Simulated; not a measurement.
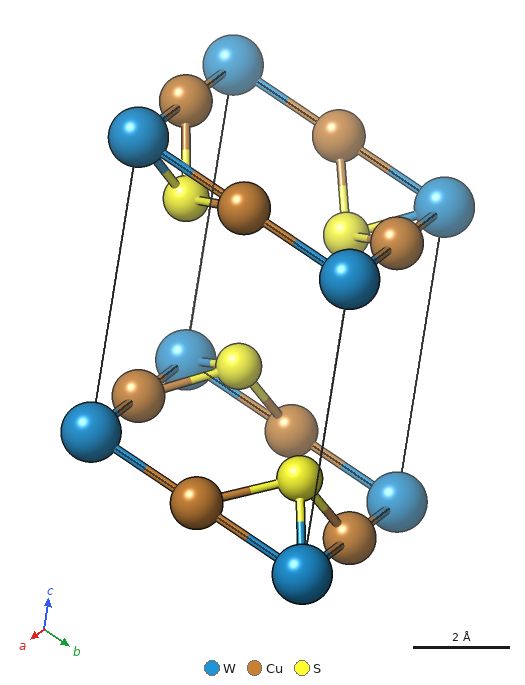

View slightly off an axis, drawn as a ball-and-stick model. The lines enclose the cell (the run's own, in a reduced setting); boundary atoms appear with their images.

```xyz
7
Lattice="5.3803 0.0000 0.0000 0.0000 5.3803 0.0000 -2.6902 -2.6902 4.9752" Properties=species:S:1:pos:R:3 pbc="T T T"
W     0.0000    0.0000    0.0000
Cu    2.6902    0.0000    0.0000
Cu    0.0000    2.6902    0.0000
S     1.2811    1.2811    1.1831
S    -1.4091    1.4091    3.7921
S     4.0993    4.0993    1.1831
S     1.4091   -1.4091    3.7921
```

Setup: unnamed code, DFT, PAW plane waves, r2SCAN; a cutoff energy of 500 eV, k-points about 0.24 Å⁻¹ apart, tetrahedron occupations, no spin polarisation.

### What are the atomic charges by Bader's partition?

Cu +0.54 e; W +1.69 e; S -0.69 e.

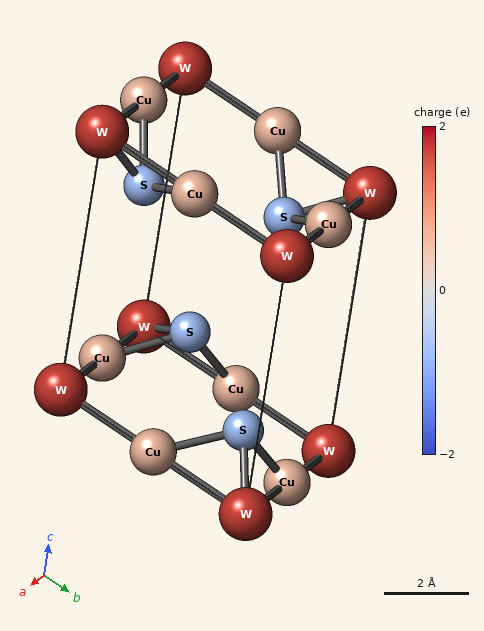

The atoms coloured by those charges.

What is drawn is a structure as deposited in the Crystallography Open Database, scaled to 96.5 % of the listed volume; it hasn't been relaxed. It was run through an electronic-structure code as a DFT input.

Timing: the run behind this (7 atoms in its input) needed 2.2 min on one thread (processor not recorded). The program was a development build.
